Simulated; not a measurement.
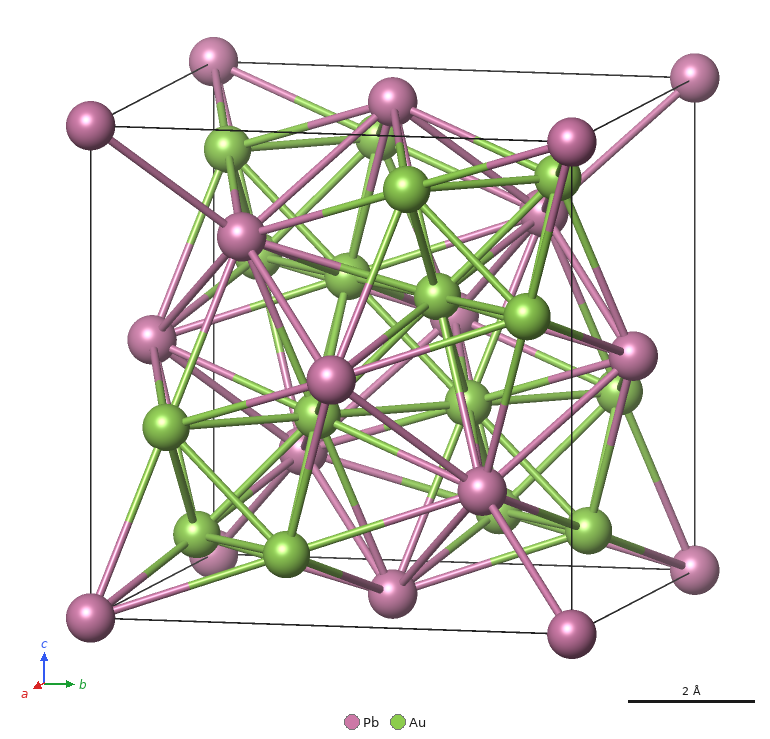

An orthographic ball-and-stick view of the structure, slightly off an axis. The conventional unit cell is outlined; an atom on or near a face, edge or corner is repeated at each equivalent position. Cell: a = 7.92 Å, b = 7.92 Å, c = 7.92 Å, α = 90.00°, β = 90.00°, γ = 90.00°.

The structure is a structure as deposited in the Crystallography Open Database, scaled to 99.8 % of the listed volume; no relaxation was done. It was run through an electronic-structure code as a DFT input.

Caption:

Formula: PbAu$_{2}$. Its lattice is face-centred cubic, its space group Fd-3m (No. 227). The structure is of the kind named cubic Laves phase (C15, MgCu₂ type). Content of the cell: 8 Pb, 16 Au (Z = 8). The neighbours of Pb are twelve Au and four Pb (about 3.3 Å to Au, 3.4 Å to Pb). Each Au is bonded to six Pb and six Au (about 3.3 Å to Pb, 2.8 Å to Au). The bonds build a three-dimensional framework.

Method used: DFT, PAW plane waves, PBE, spin-orbit. It ran with 420 eV cutoff, k-points about 0.20 Å⁻¹ apart, Fermi-Dirac smearing of 0.1 eV, no moments seeded, so the run stays non-magnetic, spinor wavefunctions.

Is it conducting or gapped at this level?

No gap: in this calculation bands cross the Fermi level.

How charged are the atoms, by the Bader scheme?

Pb +0.54 e; Au -0.27 e.

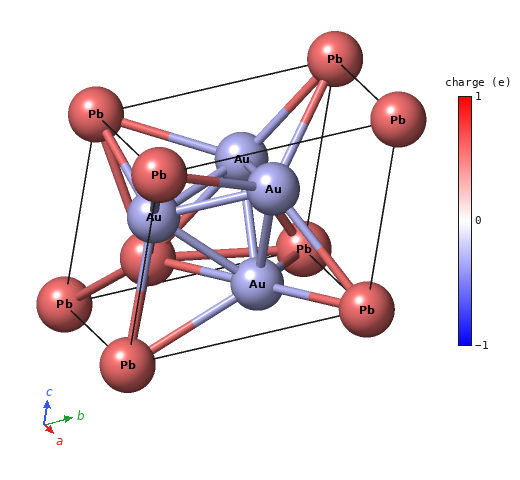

The atoms coloured by those charges. The run's cell of 6 atoms is drawn, so axes and origin can differ from the first picture.

Does the calculation find this structure at rest?

No. All forces vanish to within 0.01 eV/Å. The pressure is 6.5 GPa, so the cell would expand.

Cost: the run behind this (6 atoms in its input) took 2.9 min of wall time on 2 threads (processor not recorded). The program was a development build.
